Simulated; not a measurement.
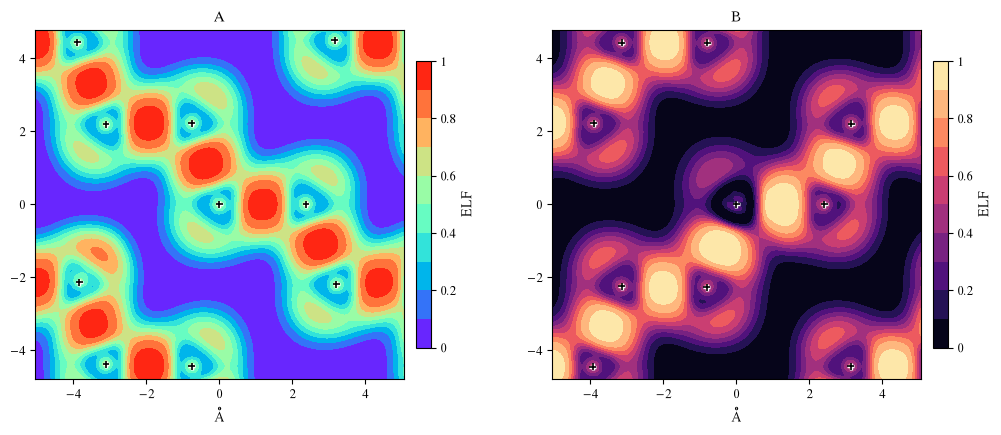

The electron localisation function of 2 systems, each on a plane through atoms (crosses mark nuclei in the plane).

Method: DFT PBEsol, scalar-relativistic, plane waves, PAW.

System 1: Si (cell with a defect), the (010) plane of the calculation cell. Spin-polarised.

```
Si
1.0
    -5.43383    5.43383    5.43383
     5.43383   -5.43383    5.43383
     5.43383    5.43383   -5.43383
Si
31
Direct
  0.25000 0.74717 0.75342
  0.25000 0.00000 0.50000
  0.49717 0.25342 0.00000
  0.25000 0.25342 0.24717
  0.49717 0.50000 0.75342
  0.49658 0.74658 0.49375
  0.75000 0.00000 0.00000
  0.49658 0.99375 0.24658
  0.75625 0.25283 0.75283
  0.75000 0.50000 0.50000
  0.00342 0.74717 0.00000
  0.74375 0.74658 0.24658
  0.00283 0.00625 0.75283
  0.00283 0.25283 0.50625
  0.00342 0.50000 0.24717
  0.01638 0.26638 0.76638
  0.00153 0.50000 0.49944
  0.99791 0.74847 0.24847
  0.25000 0.99944 0.75153
  0.00153 0.99944 0.00000
  0.25000 0.25153 0.49944
  0.25000 0.50000 0.23362
  0.49847 0.74847 0.74791
  0.25000 0.73362 0.00000
  0.50209 0.00056 0.50056
  0.49847 0.24791 0.24847
  0.74944 0.50000 0.75153
  0.48362 0.50000 0.00000
  0.75056 0.75209 0.50056
  0.75056 0.00056 0.25209
  0.74944 0.25153 0.00000
```

System 2: AlSi₃₁ (cell charge −1, with a compensating background) (cell with a defect), the (101̄) plane of the calculation cell. 

Match each panel to its system.

Answer. Panel A is system 1, Si: the plane holds Si. Si–Si (2.35 Å): the ELF peaks at about 0.95 between the atoms. Panel B is system 2, AlSi₃₁: the plane holds Al and Si. Si–Si (2.34 Å): the ELF peaks at about 0.95 between the atoms: a shared electron pair.

Timing: of two timed runs behind this (PBEsol relaxation; inputs of 31 to 32 atoms), the shorter took 23 s of wall time and the longer 52 s, on 4 threads of Arm Neoverse V1. Launch command: `dft run input.yaml --threads 4 --pin off --max-ram 6144MiB --backend cpu --events-out ev --progress --plain --runs-dir out`. The hosts were shared, and the program was a development build.
